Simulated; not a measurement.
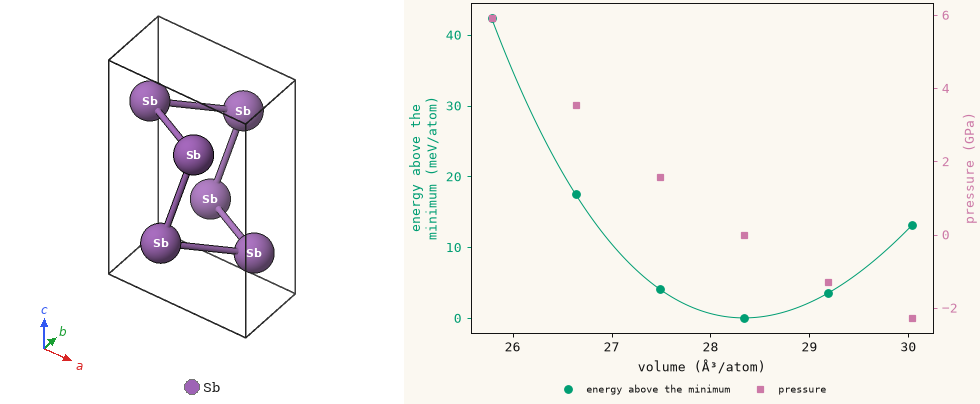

Energy above the minimum and pressure against volume for Sb, space group C2/m (No. 12). The conventional cell is drawn beside the plot.

A third-order Birch–Murnaghan fit gives V0 = 28.34 Å³/atom, B0 = 47.3 GPa and B′ = 6.1. The energy above the minimum is 42.4 meV/atom at volume 25.787 Å³/atom and 13.1 meV/atom at 30.037 Å³/atom; the lowest computed point is at volume 28.337 Å³/atom (0.0 meV/atom). The pressure falls from 5.92 GPa at volume 25.787 Å³/atom to −2.28 GPa at 30.037 Å³/atom, and changes sign near 28.34 Å³/atom. The solid is metallic at every point.

Computed with an electronic-structure code: third-order Birch-Murnaghan fit to density functional energies at scaled volumes of the given relaxed cell, shape and atoms relaxed at each volume (as far as symmetry leaves them free); energies count from the fitted minimum; plane waves with PAW datasets, Γ-centred k mesh. Level: PBE with D3(BJ), no spin polarisation.

wave cutoff 420 eV; k mesh 10×10×8; occupations Gaussian; smearing width 0.1 eV.

Cell as given: a = 4.356 Å, b = 4.360 Å, c = 6.342 Å, α = 90.00°, β = 109.79°, γ = 90.00°; 4 atoms.

Wall-clock times with 4 atoms in the input, where recorded: PBE+D3(BJ) cell relaxation, 53 s; PBE+D3(BJ) fixed-volume relaxation (5 runs), 98 s to 1.9 min each. They ran on one thread (processor not recorded). This isn't a like-for-like benchmark. The program was a development build.
